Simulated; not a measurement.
```
Ag Cl
1.0
     5.49921    0.00000    0.00000
     0.00000    5.49921    0.00000
     0.00000    0.00000    5.49921
Ag Cl
4 4
Direct
  0.00000 0.00000 0.00000
  0.50000 0.50000 0.00000
  0.50000 0.00000 0.50000
  0.00000 0.50000 0.50000
  0.50000 0.00000 0.00000
  0.00000 0.50000 0.00000
  0.00000 0.00000 0.50000
  0.50000 0.50000 0.50000
```

Space group Fm-3m; a cell that goes back to a database of computed crystals (as listed there, or changed since), not necessarily the ambient phase; started from the database structure prototype, which need not be the ambient phase.

The calculation used an electronic-structure code, DFT, r2SCAN+rVV10, plane waves, PAW.

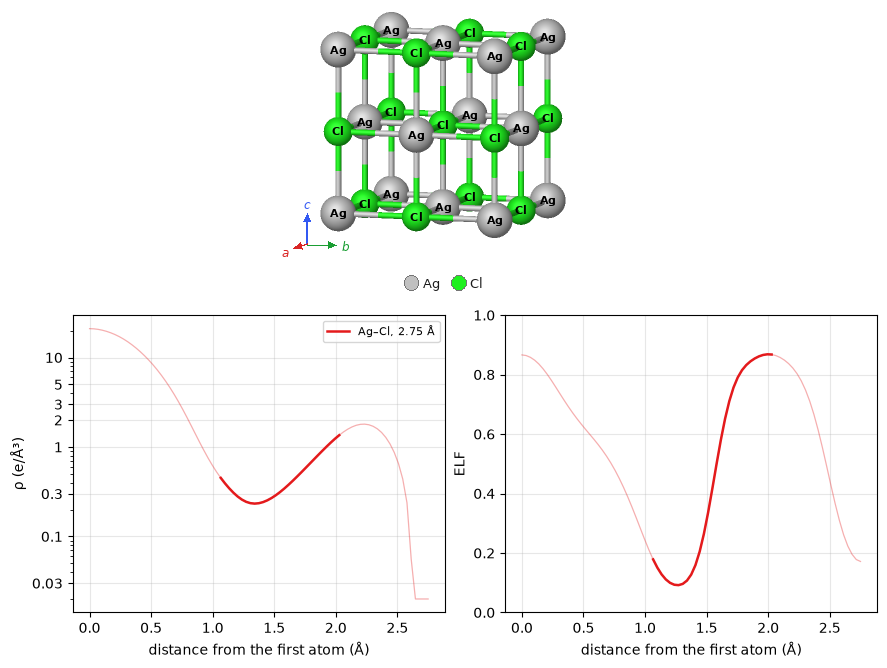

AgCl. Valence pseudo-density and electron localisation function along straight lines between neighbouring atoms. Thin, pale parts lie inside the atomic spheres. The structure is drawn too.

Core electrons are frozen (PAW), and the valence fields are smoothed inside the atomic spheres.

What can be read from the curves?

Ag–Cl (2.75 Å): the density is about 0.24 e/Å³ at the midpoint; the ELF peaks at about 0.85 in the valence shell of Cl, 0.8 Å from its nucleus, and drops to about 0.10 between the two atoms: no shared electron pair shows on this line.

The r2SCAN+rVV10 single point behind this (2 atoms in its input) needed 2.9 s of wall time on 2 threads of AMD EPYC 7R13 (Zen 3), with a peak memory of 0.52 GiB. Launch command: `dft run input.yaml --threads 2 --pin off --max-ram 20275MiB --backend cpu --events-out ev --progress --plain --runs-dir out`. The host was shared with other jobs. The program was a development build.
